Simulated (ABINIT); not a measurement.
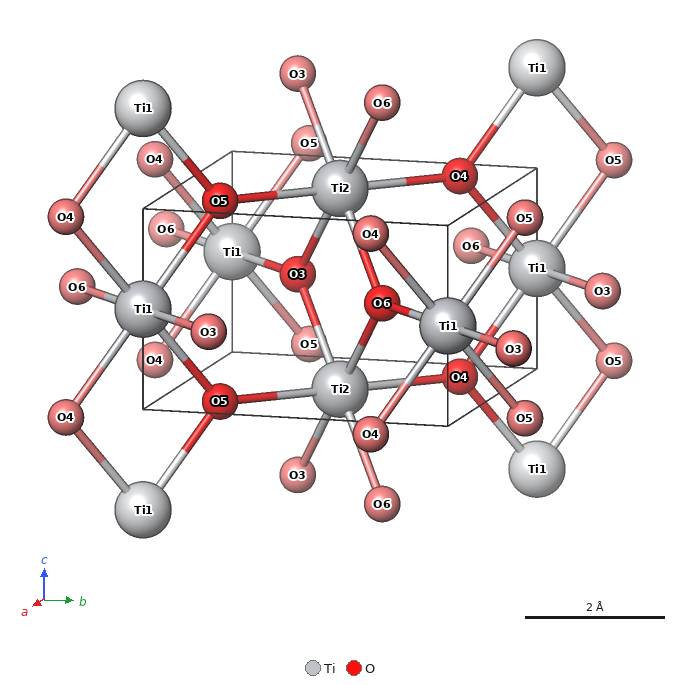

Fig. 1: The input geometry (ball-and-stick view of the cell of the calculation, seen slightly off an axis; neighbours outside the cell are drawn fainter; atoms are numbered from 1 in the order of the input).

**Geometry relaxation of TiO2 (part 1 of 4)**

System: TiO2 (P4₂/mnm, 6 atoms in the cell).
Method: Kohn-Sham DFT of a periodic cell, PBEsol, JTH PAW PBE v2.0, no spin polarisation (ABINIT 10.8.3).

The structure derives from a Materials Project entry.

Input file:
```
# Pseudopotentials
pp_dirpath "./"
pseudos "Ti.GGA_PBE-JTH.xml, O.GGA_PBE-JTH.xml"

# Structure
acell 4.5998373239 4.5998373239 2.95921356 Angstrom
rprim
     1.0000000000     0.0000000000     0.0000000000
     0.0000000000     1.0000000000     0.0000000000
     0.0000000000     0.0000000000     1.0000000000
ntypat 2
znucl 22 8
natom 6
typat 1 1 2 2 2 2
xcart
     0.0000000000     0.0000000000     1.4796067800
     2.2999186620     2.2999186620     0.0000000000
     1.3998285662     1.3998285662     1.4796067800
     0.9000900958     3.6997472281     0.0000000000
     3.6997472281     0.9000900958     0.0000000000
     3.2000087577     3.2000087577     1.4796067800 Angstrom
chkprim 0
chksymtnons 0
tolsym 1.0e-6

# Plane-wave basis
ecut 23.0
pawecutdg 45.0
pawxcdev 0
pawovlp -1

# k points
kptopt 1
ngkpt 4 4 5
nshiftk 1
shiftk 0.0 0.0 0.0

# Exchange and correlation
ixc -116133

# Bands and occupations
nband 29
occopt 3
tsmear 0.00183747

# SCF cycle
nstep 100
tolvrs 1.0e-9

# Output
iomode 3
prtwf 0
prtden 0
prteig 0
prtebands 0
enunit 2

# Relaxation
ionmov 2
ntime 60
tolmxf 5.0e-5
optcell 2
dilatmx 1.08
ecutsm 0.5
```

Hardware: 1 thread of Arm Neoverse V1, 24 GiB of memory available, shared host.

Run as:
```bash
abinit run.abi > log 2>&1
```

The program's output:
```
.Version 10.8.3 of ABINIT
 Symmetries : space group P4_2/m n m (#136); Bravais tP (primitive tetrag.)
================================================================================
 Values of the parameters that define the memory need of the present run
     intxc =       0    ionmov =       2      iscf =      17    lmnmax =      18
     lnmax =       6     mgfft =      45  mpssoang =       3    mqgrid =    3001
     natom =       6  nloc_mem =       2    nspden =       1   nspinor =       1
    nsppol =       1      nsym =      16    n1xccc =       1    ntypat =       2
    occopt =       3   xclevel =       2
       mpw =        2828          nfft =       60750          nkpt =          18
 PAW method is used; the additional fine FFT grid is defined by:
   mgfftf=        60    nfftf =    144000
================================================================================
================================================================================

--------------------------------------------------------------------------------
------------- Echo of variables that govern the present computation ------------
--------------------------------------------------------------------------------
 -outvars: echo values of preprocessed input variables --------
            acell      8.6924327659E+00  8.6924327659E+00  5.5921031765E+00 Bohr
              amu      4.78800000E+01  1.59994000E+01
          chkprim           0
      chksymtnons           0
          dilatmx      1.08000000E+00
             ecut      2.30000000E+01 Hartree
           ecutsm      5.00000000E-01 Hartree
           enunit           2
           ionmov           2
              ixc     -116133
         kptrlatt        4    0    0      0    4    0      0    0    5
          kptrlen      2.79605159E+01
            natom           6
            nband          29
            ngfft          45      45      30
          ngfftdg          60      60      40
             nkpt          18
            nstep         100
             nsym          16
            ntime          60
           ntypat           2
           occopt           3
          optcell           2
        pawecutdg      4.50000000E+01 Hartree
          pawovlp     -1.0000000000E+00
         pawxcdev           0
           prtden           0
        prtebands           0
           prteig           0
            prtwf           0
          spgroup         136
           tolsym      1.00000000E-06
           tolvrs      1.00000000E-09
           tsmear      1.83747000E-03 Hartree
            typat      1  1  2  2  2  2
           useylm           1
           xangst      2.5000050514E-11  2.5000050514E-11  1.4796067800E+00
                       2.2999186620E+00  2.2999186620E+00  0.0000000000E+00
                       1.3998285662E+00  1.3998285662E+00  1.4796067800E+00
                       9.0009009580E-01  3.6997472282E+00  0.0000000000E+00
                       3.6997472282E+00  9.0009009580E-01  0.0000000000E+00
                       3.2000087578E+00  3.2000087578E+00  1.4796067800E+00
            xcart      4.7243248604E-11  4.7243248604E-11  2.7960515882E+00
                       4.3462163830E+00  4.3462163830E+00  0.0000000000E+00
                       2.6452926133E+00  2.6452926133E+00  2.7960515882E+00
                       1.7009237697E+00  6.9915089963E+00  0.0000000000E+00
                       6.9915089963E+00  1.7009237697E+00  0.0000000000E+00
                       6.0471401527E+00  6.0471401527E+00  2.7960515882E+00
             xred      5.4349857947E-12  5.4349857947E-12  5.0000000000E-01
                       5.0000000001E-01  5.0000000001E-01  0.0000000000E+00
                       3.0432132000E-01  3.0432132000E-01  5.0000000000E-01
                       1.9567868001E-01  8.0432132000E-01  0.0000000000E+00
                       8.0432132000E-01  1.9567868001E-01  0.0000000000E+00
                       6.9567868001E-01  6.9567868001E-01  5.0000000000E-01
            znucl       22.00000    8.00000

================================================================================

 chkinp: Checking input parameters for consistency.

================================================================================
== DATASET  1 ==================================================================

--- !DatasetInfo
iteration_state: {dtset: 1, }
dimensions: {natom: 6, nkpt: 18, mband: 29, nsppol: 1, nspinor: 1, nspden: 1, mpw: 2828, }
cutoff_energies: {ecut:  23.0, pawecutdg:  45.0, }
electrons: {nelect:   4.80000000E+01, charge:   0.00000000E+00, occopt:   3.00000000E+00, tsmear:   1.83747000E-03, }
meta: {optdriver: 0, ionmov: 2, optcell: 2, iscf: 17, paral_kgb: 0, }
...

 Real(R)+Recip(G) space primitive vectors, cartesian coordinates (Bohr,Bohr^-1):
 R(1)=  8.6924328  0.0000000  0.0000000  G(1)=  0.1150426  0.0000000  0.0000000
 R(2)=  0.0000000  8.6924328  0.0000000  G(2)=  0.0000000  0.1150426  0.0000000
 R(3)=  0.0000000  0.0000000  5.5921032  G(3)=  0.0000000  0.0000000  0.1788236
 Unit cell volume ucvol=  4.2253030E+02 bohr^3
 Angles (23,13,12)=  9.00000000E+01  9.00000000E+01  9.00000000E+01 degrees

 Coarse grid specifications (used for wave-functions):

 getcut: wavevector=  0.0000  0.0000  0.0000  ngfft=  45  45  30
         ecut(hartree)=     26.827   => boxcut(ratio)=   2.17099

 Fine grid specifications (used for densities):

 getcut: wavevector=  0.0000  0.0000  0.0000  ngfft=  60  60  40
         ecut(hartree)=     52.488   => boxcut(ratio)=   2.11648

--- Pseudopotential description ------------------------------------------------
- pspini: atom type   1  psp file is ./Ti.GGA_PBE-JTH.xml
 Pseudopotential format is: paw10
 basis_size (lnmax)=  6 (lmn_size= 18), orbitals=   0   0   1   1   2   2
 Spheres core radius: rc_sph= 2.30802695
 Shapefunction is BESSEL type: shapef(r,l)=aa(1,l)*jl(q(1,l)*r)+aa(2,l)*jl(q(2,l)*r)
 Radius for shape functions =  2.01037111
 Compensation charge density is not taken into account in XC energy/potential

- pspini: atom type   2  psp file is ./O.GGA_PBE-JTH.xml
 Pseudopotential format is: paw10
 basis_size (lnmax)=  4 (lmn_size=  8), orbitals=   0   0   1   1
 Spheres core radius: rc_sph= 1.41465230
 Shapefunction is SIN type: shapef(r)=[sin(pi*r/rshp)/(pi*r/rshp)]**2
 Radius for shape functions =  1.20231231
 Compensation charge density is not taken into account in XC energy/potential

   3.32921600E+03                                ecore*ucvol(ha*bohr**3)
--------------------------------------------------------------------------------

================================================================================

=== [ionmov= 2] Broyden-Fletcher-Goldfarb-Shanno method (forces)
================================================================================

--- Iteration: ( 1/60) Internal Cycle: (1/1)
--------------------------------------------------------------------------------

---SELF-CONSISTENT-FIELD CONVERGENCE--------------------------------------------

--- !BeginCycle
iteration_state: {dtset: 1, itime: 1, icycle: 1, }
solver: {iscf: 17, nstep: 100, nline: 4, wfoptalg: 10, }
tolerances: {tolvrs: 1.00E-09, }
...

     iter   Etot(hartree)      deltaE(h)  residm     nres2
 ETOT  1  -178.92921868395    -1.789E+02 3.821E+00 2.948E+01
 ETOT  2  -182.06771393964    -3.138E+00 6.750E-02 5.976E+01
 ETOT  3  -182.73203005284    -6.643E-01 9.363E-02 3.403E+02
 ETOT  4  -182.14940263277     5.826E-01 2.401E-02 1.066E+02
 ETOT  5  -181.94305863880     2.063E-01 2.994E-02 1.752E+01
 ETOT  6  -181.93813453029     4.924E-03 1.071E-02 5.378E-01
 ETOT  7  -181.95557974769    -1.745E-02 7.946E-03 1.259E+01
 ETOT  8  -181.94807241585     7.507E-03 7.467E-03 6.818E+00
 ETOT  9  -181.93789518901     1.018E-02 1.949E-03 8.722E-02
 ETOT 10  -181.93858092420    -6.857E-04 1.557E-03 9.612E-02
 ETOT 11  -181.93868971468    -1.088E-04 2.849E-04 1.301E-01
 ETOT 12  -181.93850167405     1.880E-04 3.152E-04 2.272E-03
 ETOT 13  -181.93850988335    -8.209E-06 9.534E-05 3.013E-04
 ETOT 14  -181.93851074083    -8.575E-07 5.331E-05 6.256E-04
 ETOT 15  -181.93851034146     3.994E-07 4.989E-05 2.166E-04
 ETOT 16  -181.93851020535     1.361E-07 5.194E-05 1.239E-05
 ETOT 17  -181.93851017729     2.806E-08 7.209E-05 1.081E-06
 ETOT 18  -181.93851017814    -8.519E-10 4.748E-05 3.566E-07
 ETOT 19  -181.93851017768     4.618E-10 9.853E-05 3.747E-08
 ETOT 20  -181.93851017765     2.802E-11 3.974E-05 2.805E-09
 ETOT 21  -181.93851017765     1.222E-12 2.457E-05 1.369E-10

 At SCF step   21       nres2   =  1.37E-10 < tolvrs=  1.00E-09 =>converged.

 Cartesian components of stress tensor (hartree/bohr^3)
  sigma(1 1)=  5.08293645E-05  sigma(3 2)=  0.00000000E+00
  sigma(2 2)=  5.08293645E-05  sigma(3 1)=  0.00000000E+00
  sigma(3 3)=  1.01587313E-04  sigma(2 1)=  0.00000000E+00

--- !ResultsGS
iteration_state: {dtset: 1, itime: 1, icycle: 1, }
comment   : Summary of ground state results
lattice_vectors:
- [  8.6924328,   0.0000000,   0.0000000, ]
- [  0.0000000,   8.6924328,   0.0000000, ]
- [  0.0000000,   0.0000000,   5.5921032, ]
lattice_lengths: [   8.69243,    8.69243,    5.59210, ]
lattice_angles: [ 90.000,  90.000,  90.000, ] # degrees, (23, 13, 12)
lattice_volume:   4.2253030E+02
convergence: {deltae:  1.222E-12, res2:  1.369E-10, residm:  2.457E-05, diffor: null, }
etotal    :  -1.81938510E+02
entropy   :   0.00000000E+00
fermie    :   2.03209634E-01
cartesian_stress_tensor: # hartree/bohr^3
- [  5.08293645E-05,   0.00000000E+00,   0.00000000E+00, ]
- [  0.00000000E+00,   5.08293645E-05,   0.00000000E+00, ]
- [  0.00000000E+00,   0.00000000E+00,   1.01587313E-04, ]
pressure_GPa:  -1.9932E+00
xred      :
- [  5.4350E-12,   5.4350E-12,   5.0000E-01, Ti]
- [  5.0000E-01,   5.0000E-01,   0.0000E+00, Ti]
- [  3.0432E-01,   3.0432E-01,   5.0000E-01,  O]
- [  1.9568E-01,   8.0432E-01,   0.0000E+00,  O]
- [  8.0432E-01,   1.9568E-01,   0.0000E+00,  O]
- [  6.9568E-01,   6.9568E-01,   5.0000E-01,  O]
cartesian_forces: # hartree/bohr
- [ -1.80700362E-20,  -1.80700362E-20,  -0.00000000E+00, ]
- [ -1.80700362E-20,  -1.80700362E-20,  -0.00000000E+00, ]
- [  5.95007325E-04,   5.95007325E-04,  -0.00000000E+00, ]
- [ -5.95007325E-04,   5.95007325E-04,  -0.00000000E+00, ]
- [  5.95007325E-04,  -5.95007325E-04,  -0.00000000E+00, ]
- [ -5.95007325E-04,  -5.95007325E-04,  -0.00000000E+00, ]
force_length_stats: {min:   2.55548903E-20, max:   8.41467429E-04, mean:   5.60978286E-04, }
...

 Integrated electronic density in atomic spheres:
 ------------------------------------------------
 Atom  Sphere_radius  Integrated_density
    1        2.30803         10.34385270
    2        2.30803         10.34385270
    3        1.41465          4.57334697
    4        1.41465          4.57334697
    5        1.41465          4.57334697
    6        1.41465          4.57334697

---OUTPUT-----------------------------------------------------------------------

 Cartesian coordinates (xcart) [bohr]
  4.72432486044835E-11  4.72432486044835E-11  2.79605158823629E+00
  4.34621638299703E+00  4.34621638299703E+00  0.00000000000000E+00
  2.64529261334017E+00  2.64529261334017E+00  2.79605158823629E+00
  1.70092376970410E+00  6.99150899628996E+00  0.00000000000000E+00
  6.99150899628996E+00  1.70092376970410E+00  0.00000000000000E+00
  6.04714015265388E+00  6.04714015265388E+00  2.79605158823629E+00
 Reduced coordinates (xred)
  5.43498579474999E-12  5.43498579474999E-12  5.00000000000000E-01
  5.00000000005435E-01  5.00000000005435E-01  0.00000000000000E+00
  3.04321320001192E-01  3.04321320001192E-01  5.00000000000000E-01
  1.95678680009678E-01  8.04321320001192E-01  0.00000000000000E+00
  8.04321320001192E-01  1.95678680009678E-01  0.00000000000000E+00
  6.95678680009678E-01  6.95678680009678E-01  5.00000000000000E-01
 Cartesian forces (fcart) [Ha/bohr]; max,rms= 5.95007E-04 3.96672E-04 (free atoms)
 -1.80700362080917E-20 -1.80700362080917E-20 -0.00000000000000E+00
 -1.80700362080917E-20 -1.80700362080917E-20 -0.00000000000000E+00
  5.95007325013823E-04  5.95007325013823E-04 -0.00000000000000E+00
 -5.95007325013823E-04  5.95007325013823E-04 -0.00000000000000E+00
  5.95007325013823E-04 -5.95007325013823E-04 -0.00000000000000E+00
 -5.95007325013823E-04 -5.95007325013823E-04 -0.00000000000000E+00
 Gradient of E wrt nuclear positions in reduced coordinates (gred)
  1.57072574816208E-19  1.57072574816208E-19  0.00000000000000E+00
  1.57072574816208E-19  1.57072574816208E-19  0.00000000000000E+00
 -5.17206116790041E-03 -5.17206116790041E-03 -0.00000000000000E+00
  5.17206116790041E-03 -5.17206116790041E-03 -0.00000000000000E+00
 -5.17206116790041E-03  5.17206116790041E-03 -0.00000000000000E+00
  5.17206116790041E-03  5.17206116790041E-03  0.00000000000000E+00
 Scale of Primitive Cell (acell) [bohr]
  8.69243276589957E+00  8.69243276589957E+00  5.59210317647258E+00
 Real space primitive translations (rprimd) [bohr]
  8.69243276589957E+00  0.00000000000000E+00  0.00000000000000E+00
  0.00000000000000E+00  8.69243276589957E+00  0.00000000000000E+00
  0.00000000000000E+00  0.00000000000000E+00  5.59210317647258E+00
 Unitary Cell Volume (ucvol) [Bohr^3]=  4.22530298131000E+02
 Angles (23,13,12)= [degrees]
  9.00000000000000E+01  9.00000000000000E+01  9.00000000000000E+01
 Lengths [Bohr]
  8.69243276589957E+00  8.69243276589957E+00  5.59210317647258E+00
 Stress tensor in cartesian coordinates (strten) [Ha/bohr^3]
  5.08293644559711E-05  0.00000000000000E+00  0.00000000000000E+00
  0.00000000000000E+00  5.08293644559711E-05  0.00000000000000E+00
  0.00000000000000E+00  0.00000000000000E+00  1.01587313407935E-04
 Total energy (etotal) [Ha]= -1.81938510177650E+02

--- Iteration: ( 2/60) Internal Cycle: (1/1)
--------------------------------------------------------------------------------

---SELF-CONSISTENT-FIELD CONVERGENCE--------------------------------------------

--- !BeginCycle
iteration_state: {dtset: 1, itime: 2, icycle: 1, }
solver: {iscf: 17, nstep: 100, nline: 4, wfoptalg: 10, }
tolerances: {tolvrs: 1.00E-09, }
...

     iter   Etot(hartree)      deltaE(h)  residm     nres2
 ETOT  1  -181.93988818814    -1.819E+02 8.546E-02 3.816E-01
 ETOT  2  -181.93881130561     1.077E-03 6.394E-03 1.359E-01
 ETOT  3  -181.93873491865     7.639E-05 3.482E-03 1.178E-01
 ETOT  4  -181.93862907620     1.058E-04 5.413E-04 3.363E-03
 ETOT  5  -181.93863466622    -5.590E-06 7.220E-04 2.085E-04
 ETOT  6  -181.93863556905    -9.028E-07 2.802E-05 6.685E-05
 ETOT  7  -181.93863594000    -3.710E-07 3.101E-04 7.612E-06
 ETOT  8  -181.93863594924    -9.238E-09 1.936E-06 8.533E-07
 ETOT  9  -181.93863595124    -2.002E-09 7.618E-06 8.510E-08
 ETOT 10  -181.93863595119     4.655E-11 1.641E-06 1.910E-08
 ETOT 11  -181.93863595119     2.160E-12 6.245E-06 1.785E-09
 ETOT 12  -181.93863595119     1.762E-12 1.130E-06 2.353E-10

 At SCF step   12       nres2   =  2.35E-10 < tolvrs=  1.00E-09 =>converged.

 Cartesian components of stress tensor (hartree/bohr^3)
  sigma(1 1)=  7.05888893E-06  sigma(3 2)=  0.00000000E+00
  sigma(2 2)=  7.05888893E-06  sigma(3 1)=  0.00000000E+00
  sigma(3 3)=  3.11065581E-05  sigma(2 1)=  0.00000000E+00
```
